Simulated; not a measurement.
**Band-structure calculation, with input and output: Al₂O₃**

The run: band-structure calculation of Al₂O₃ (5 atoms in the cell). Method and program: DFT PBEsol, scalar-relativistic, plane waves, PAW, no spin polarisation.

The structure derives from a Materials Project entry. Figures and captions count atoms from 1; the log counts them from 0 in places.

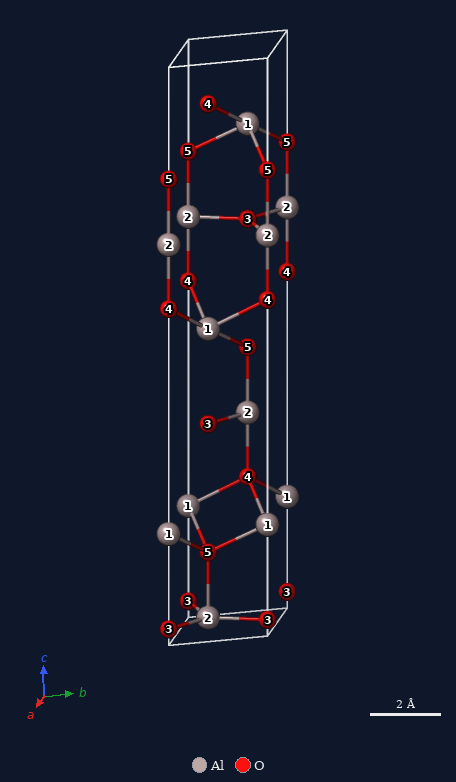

*The input geometry (ball-and-stick view of the cell 3 times as large as that of the calculation, set on its symmetry axes, seen slightly off an axis; atoms are numbered from 1 in the order of the input).*

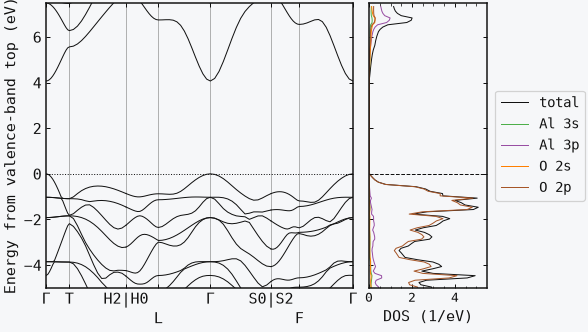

*Band structure along Γ–T–H2|H0–L–Γ–S0|S2–F–Γ and density of states (projected on Löwdin-orthogonalised atomic shells), with energies from the valence-band top.*

There is a gap of 4.07 eV on this path, direct, at Γ.

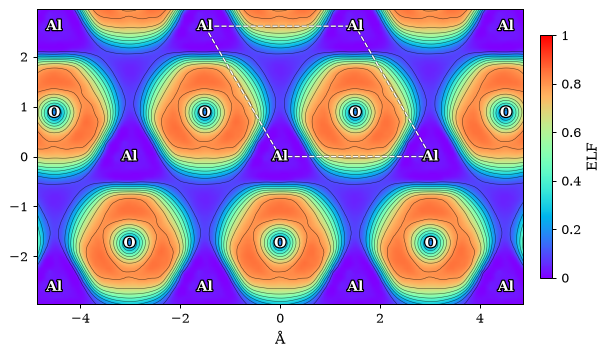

*ELF on the (001) plane of the conventional cell.*

Al–O (1.74 Å): the ELF is about 0.80 at the midpoint. The fields are those of the smooth PAW valence density.

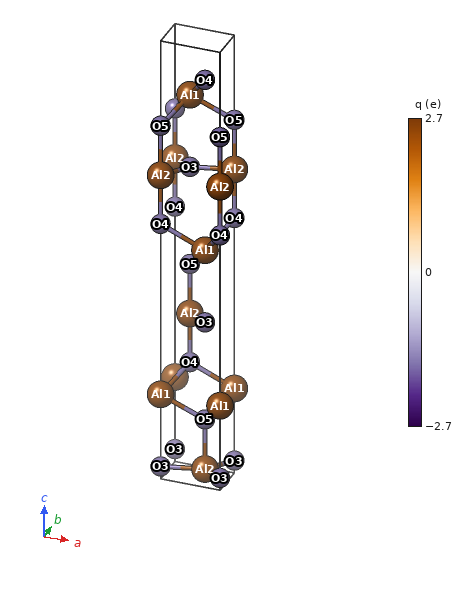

*Bader charges, as the colour of each atom (ball-and-stick view of the cell 3 times as large as that of the calculation, set on its symmetry axes, seen slightly off an axis; atoms are numbered from 1 in the order of the input).*

By element: Al +2.52 to +2.54 and O −1.70 to −1.68 e.

The input and output of the run follow.

**Input file**
```yaml
crystal:
  lattice:
    - [1.5078369172, 0.87055005, 5.7744088198]
    - [-1.5078369172, 0.87055005, 5.7744088198]
    - [0.0, -1.7411001001, 5.7744088198]
  atoms:
    - { symbol: Al, position: [0.8070616842, 0.8070616842, 0.8070616842] }
    - { symbol: Al, position: [0.3067140361, 0.3067140361, 0.3067140361] }
    - { symbol: O, position: [0.9717964861, 0.9717964861, 0.9717964861] }
    - { symbol: O, position: [0.4178830305, 0.4178830305, 0.4178830305] }
    - { symbol: O, position: [0.193543743, 0.193543743, 0.193543743] }
basis:
  ecutwfc: 420
kpoints:
  mp_grid: { grid: [12, 12, 12] }
  band_path:
    path:
      - [[0.0, 0.0, 0.0], [-0.5, -0.5, -0.5], [-0.5, -0.18181906, -0.81818094]]
      - [[-0.18181906, 0.18181906, -0.5], [0.0, 0.0, -0.5], [0.0, 0.0, 0.0], [0.0, 0.34090953, -0.34090953]]
      - [[-0.34090953, 0.0, -0.65909047], [-0.5, 0.0, -0.5], [0.0, 0.0, 0.0]]
    npoints: 14
hamiltonian:
  xc: pbesol
scf:
  occupations: { method: gaussian, width: 0.02 }
  n_extra_bands: 12
output:
  forces: true
  stress: true
  eigenvalues: true
  populations: true
  dos: { projected: true, de: 0.02, nscf_kmesh: { grid: [18, 18, 18] } }
  bader: true
  write_density: true
  write_potential: true
  elf: true
  volumetric_format: npy
```

Launch command:
```bash
dft run input.yaml --threads 1 --pin off --max-ram 2560MiB --backend cpu --events-out ev --progress --plain --runs-dir out
```

**The program's output**
```
basis.fft_grid_basis auto: the FFT boxes are laid along the combinations [[1, -1, 0], [0, 1, 0], [0, -1, 1]] of the cell's own vectors, 3.016, 6.031 and 3.016 Å long. The dense box has 24×45×24 points. Along the cell's own vectors, as sized, it would have 45×45×45, 3.52 times as many. Of the 6 symmetry operations that the crystal satisfies within crystal.symmetry.tolerance (time reversal apart; of a slab, those that keep its plane) the dense box along the cell's own vectors carries 6, and the one as laid loses 4 of those. basis.fft_grid_basis: typed keeps the cell's own vectors: state it where this run's energies or levels are differenced outside the engine with another run's, or held beside a run that keeps those vectors. Those combinations have planes normal to reciprocal vector 3, as the cell's own vectors have. Each planar average written beside output.write_density, output.write_potential has a row for each plane of the box: 24. The volumetric files lie along those combinations, not along the cell's own vectors: a cube or XSF file states them, and fields.json those of NumPy files.
scf.n_extra_bands = 12 over 12 filled bands (N_el = 24.0): the run solves 24 bands
Engine: dft, aarch64-unknown-linux-gnu
Pseudopotentials: kind: paw
Pseudopotential: Al, paw, valence charge 3, recommended cutoff 420 eV (normal), Al.paw
Pseudopotential: O, paw, valence charge 6, recommended cutoff 420 eV (normal), O.paw
Functional definition: PBEsol
  exchange = pbesol_x
  correlation = pbesol_c
Crystal: 5 atoms, lattice volume = 45.479 Å³
Basis set: ecut = 420 eV, 877 PW (Γ), FFT grids on a1−a2, a2, −a2+a3, exchange–correlation on 48×90×48 points (8 copies of the dense FFT grid, shifted against one another)
Bands: 24, of which v1, the nominal top of the filled ones, is band 12 counted from 1 (11 counted from 0)
Symmetry: 6 space group operations
Space group: R3m (ITA 160), of the structure as read, at distance tolerance 3.6e-5 Å
k-points: 189 of 1728 (time reversal used)
Non-local potential: Al, projectors of the file, l = 0: 2, l = 1: 2, l = 2: 1
Non-local potential: O, projectors of the file, l = 0: 2, l = 1: 2, l = 2: 1
PAW form: soft (Blöchl's): semilocal exchange-correlation on the pseudo side does not see the compensation charge
PAW frozen core: Al, regenerated for the run's functional, and the local potential with it (the file was generated under x = pbe(κ = 0.804, μ = 0.2195149727645171), c = pbe(β = 0.06672455060314922))
PAW frozen core: O, regenerated for the run's functional, and the local potential with it (the file was generated under x = pbe(κ = 0.804, μ = 0.2195149727645171), c = pbe(β = 0.06672455060314922))
PAW one-centre angular grid: Al, 110 points (default); XC on 64 Gauss nodes
PAW one-centre angular grid: O, 110 points (default); XC on 64 Gauss nodes
Initial density: superposition of atomic densities (neutral atoms: chi_scale 0, normalization atom), corrected by the library's trained network
Initial wavefunctions: pseudopotential atomic-orbital guess
Functional: x = pbesol(κ = 0.804, μ = 0.12345679012345678), c = pbesol(β = 0.046)
SCF iter   1: F=—  HF=-2738.904898 eV  |F-HF|=—  |Δ(HF+E_count)|=         —  Δρ=1.43e-2  dr2=7.25e-2  ethr=1.77e-3  ⟨swp⟩=6.1  Hψ=25091  notcnv=0  defer=21
preconditioner: auto → none  [insulator: Δε(μ)=3.943 eV  Ē_g=19.709 eV  σ=0.020 eV  W_gap=1.00  n_scr=10 (ndim 8)  ℏωp=27.0 eV  f_vac=0.000  D(μ)=0.00/eV (n_scr^D=0)  ε∞_Penn≈2.9]
SCF iter   2: F=—  HF=-2738.885499 eV  |F-HF|=—  |Δ(HF+E_count)|=   1.94e-2  Δρ=3.93e-3  dr2=6.71e-3  ethr=3.02e-4  ⟨swp⟩=2.2  Hψ=7594  notcnv=0  defer=990
SCF iter   3: F=—  HF=-2738.883901 eV  |F-HF|=—  |Δ(HF+E_count)|=   1.60e-3  Δρ=6.63e-4  dr2=1.16e-4  ethr=2.79e-5  ⟨swp⟩=2.4  Hψ=6446  notcnv=0  defer=1004
SCF iter   4: F=—  HF=-2738.883896 eV  |F-HF|=—  |Δ(HF+E_count)|=   4.47e-6  Δρ=1.01e-4  dr2=2.68e-6  ethr=4.81e-7  ⟨swp⟩=2.5  Hψ=5654  notcnv=0  defer=1004
SCF iter   5: F=—  HF=-2738.883870 eV  |F-HF|=—  |Δ(HF+E_count)|=   2.63e-5  Δρ=2.33e-5  dr2=1.53e-7  ethr=1.12e-8  ⟨swp⟩=2.0  Hψ=5253  notcnv=0  defer=1004
SCF iter   6: F=-2738.883870 eV  HF=-2738.883870 eV  |F-HF|=1.04e-8  |Δ(HF+E_count)|=   5.07e-8  Δρ=6.06e-6  dr2=1.47e-8  ethr=4.17e-10  ⟨swp⟩=11.1  Hψ=27910  notcnv=0
SCF 1 converged in 6 iterations: F = -2738.883870 eV  dr2 = 1.47e-8
  greatest PAW one-centre occupation: 0.863 electrons in one spin orbital (limit 2), on the O atom at site 2 (counted from 0), in its partial waves of l = 0
NSCF: frozen V_eff on 101 k-points
NSCF: frozen V_eff on 580 k-points
SCF converged after 6 iterations
Free energy (F): -2738.883870 eV
Harris-Foulkes:  -2738.883870 eV  (|F-HF|=1.04e-8)
Internal energy: -2738.883870 eV  (E = F + TS)
E sigma→0 (E₀):  -2738.883870 eV
Fermi energy:    9.644975 eV
--- Per-component energies (eV) ---
  E_band       = 15.020932
  E_kinetic    = 586.879688
  E_local      = -1034.756439  (includes V_loc(G=0)·N_el)
  E_nonlocal   = 163.665780
  E_hartree    = 380.358772
  E_xc         = -301.953685
  E_vxc        = -344.992780  (∫ρ·V_xc dr)
  E_paw        = -1368.384327  (= ΣΔE_a)
  E_vpaw       = -116.498271  (= ΣTr[D̂ρ^β])
  E_aug_tail   = 0.007583  (compensation charges beyond the density's cutoff)
  E_ewald      = -1164.845382
  E_core_change = 0.144142  (= ΣΔE_core)
  E_smearing   = -0.000000  (= −TS)
  E_closure    = -0.000000  (closes the sum)
  Σ components = -2738.883870   (vs F -2738.883870, Δ=0.00e0)
--- Forces (eV/Å), atoms counted from 1 ---
  atom   1  Al     0.00000000     0.00000000    -0.00011353
  atom   2  Al     0.00000000    -0.00000000     0.00012695
  atom   3  O     -0.00000000     0.00000000    -0.00047797
  atom   4  O      0.00000000    -0.00000000     0.00016157
  atom   5  O      0.00000000    -0.00000000     0.00027618
  max |Σ_I F_I| component: 2.68e-5 eV/Å
--- Stress (GPa, compression-positive) ---
        0.003621       0.000000       0.000000
        0.000000       0.003621      -0.000000
        0.000000      -0.000000       0.006544
  P = ⅓ Tr σ = 0.0046 GPa (0.046 kbar)
--- Band table (eV; the first three rows and the last of 189) ---
  k-point 0: bands = ["-12.0910", "-10.3345", "-9.2089", "2.5699", "3.1551", "3.7574", "3.7574", "5.6922", "5.6922", "6.5822", "6.5822", "7.6096", "11.6804", "15.1025", "15.2629", "19.8944", "19.8944", "21.1961", "21.3450", "21.3450", "23.2506", "23.3690", "23.3690", "26.5005"]
  k-point 1: bands = ["-12.0191", "-10.2955", "-9.1795", "2.3802", "3.1044", "3.7123", "3.7606", "5.5677", "5.6050", "6.2979", "6.5907", "7.5122", "12.0950", "15.3028", "15.4612", "19.6103", "20.1084", "20.4360", "21.4941", "21.5363", "22.7767", "23.5101", "23.6638", "26.1834"]
  k-point 2: bands = ["-11.8132", "-10.1847", "-9.1053", "1.9208", "2.8872", "3.5923", "3.7192", "5.1343", "5.3904", "5.9131", "6.5934", "7.2655", "13.0013", "15.5723", "16.0914", "19.0509", "19.6973", "20.7174", "20.9897", "22.0417", "22.1430", "23.8111", "23.8340", "25.3129"]
  k-point 188: bands = ["-11.8294", "-10.9851", "-8.7522", "1.5562", "3.7421", "3.7421", "5.4247", "5.7682", "5.7682", "5.7920", "6.5200", "6.5200", "13.1756", "13.8887", "15.0795", "19.8242", "19.8242", "21.4550", "21.4550", "21.8350", "23.2033", "23.2033", "23.8232", "26.4192"]
--- Löwdin populations: 5 sites ---
  site symbol       q [e]
     0     Al      1.7709
     1     Al      1.6947
     2      O      6.8262
     3      O      6.7539
     4      O      6.7666
  spilling = 0.007821 (of n_electrons = 24.000000)
--- Bader charges: 5 sites ---
  site symbol  charge [e]  shift [e]
     0     Al      2.5248     0.0015
     1     Al      2.5409     0.0023
     2      O     -1.7030     0.0019
     3      O     -1.6809     0.0009
     4      O     -1.6818     0.0010
  estimated error of the sums over rays = 4.7e-4 e
```

**File populations.tsv**
```
# site	symbol	l	j	q
# orbitals = lowdin
# n_electrons = 24.000000
# spilling = 0.007821
0	Al	0_3S	-	0.525617
0	Al	1_3P	-	1.245240
1	Al	0_3S	-	0.480547
1	Al	1_3P	-	1.214107
2	O	0_2S	-	1.579417
2	O	1_2P	-	5.246781
3	O	0_2S	-	1.639455
3	O	1_2P	-	5.114491
4	O	0_2S	-	1.636389
4	O	1_2P	-	5.130255
```

**Results in brief**

```tsv
quantity	value
outcome	converged
space group (tolerance 0.01 Å)	R3m (160)
electrons treated	24
free energy	−2738.8839 eV
Fermi energy	9.645 eV
gap on the k-point mesh	4.07 eV
gap on the band path	4.07 eV
pressure	0.00 GPa
largest force (length of the vector)	under 0.001 eV/Å
hardware	1 thread of Arm Neoverse V1, 24 GiB of memory available, shared host
wall time	1.8 min
peak memory	0.57 GiB
```
